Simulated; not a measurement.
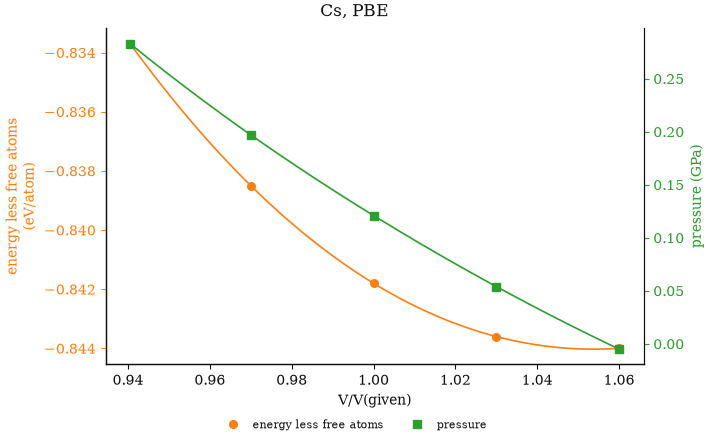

**Figure.** Energy less free atoms and pressure against V/V(given) for Cs, space group Im-3m (No. 229).

V(given) is 110.45 Å³/atom.

The energy less free atoms falls from −0.8337 eV/atom at V/V(given) 0.941 to −0.8440 eV/atom at 1.060. The pressure falls from 0.283 GPa at V/V(given) 0.941 to −0.005 GPa at 1.060, and changes sign near 1.057. The volume at zero pressure from a fit of the pressures is 117 Å³/atom. The bulk modulus from that fit is 1.94 GPa.

Computed with an electronic-structure code: periodic Kohn-Sham DFT of a crystal at fixed atoms, scaled to the stated factor times the given cell; pressure positive in compression, energy less spherical unpolarised free atoms. Level: PBE.

- method: all-electron LAPW
- relativity: scalar
- k mesh: 9×9×9
- occupations: Fermi–Dirac
- smearing width: 0.05 eV
- basis error target: 1 (meV/atom)
- nucleus: Gaussian

Cell as given: a = 5.235 Å, b = 5.235 Å, c = 5.235 Å, α = 109.47°, β = 109.47°, γ = 109.47°; 1 atom.

Limits of the calculation: no spin-orbit coupling on heavy atoms.

Cost: 5 timed runs behind this took 1.6 to 2.4 s of wall time each (median 1.6 s), on one thread (processor not recorded). The program was a development build.
